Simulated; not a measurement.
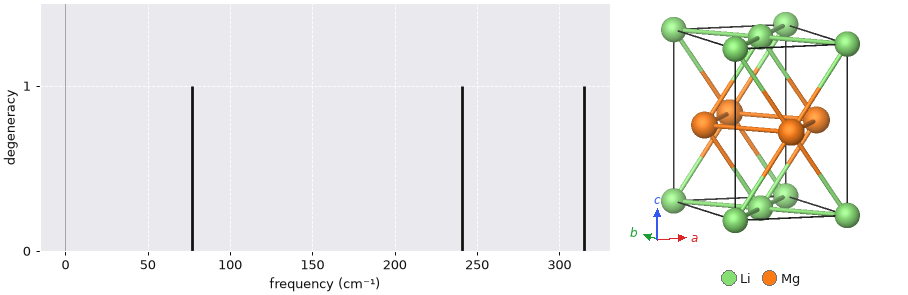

**Figure.** Zone-centre optical phonon frequencies (the three acoustic modes are left out) for LiMg, space group Cmmm (No. 65). The conventional cell is drawn beside the plot.

No frequency is imaginary, so the structure is stable to these displacements (zone-boundary modes weren't tested here). The highest mode lies at 315.0 cm⁻¹. The optical modes lie at 76.8, 240.9, 315.0 cm⁻¹.

Calculation: harmonic phonon frequencies at the zone centre with atoms at rest in the given cell, without the long-range term of polar modes, the three translations left out, imaginary frequencies are negative; plane waves with PAW datasets, Γ-centred k mesh. Level: r2SCAN, no spin polarisation.

- wave cutoff: 500 eV
- k mesh: 14×14×10
- occupations: Fermi–Dirac
- smearing width: 0.15 eV
- pressure: 0 GPa
- phonon method: linear response

Structure:
```
CELL_PARAMETERS angstrom
1.71340 -2.49389 0.00000
1.71340 2.49389 0.00000
0.00000 0.00000 4.94312
ATOMIC_POSITIONS crystal
Li 0.00000 0.00000 0.00000
Mg 0.50000 0.50000 0.50000
```

Limits of the calculation: metal sensitive to the k mesh.

Time and hardware: the r2SCAN phonon run behind this needed 6.4 min on one thread (processor not recorded). The program was a development build.
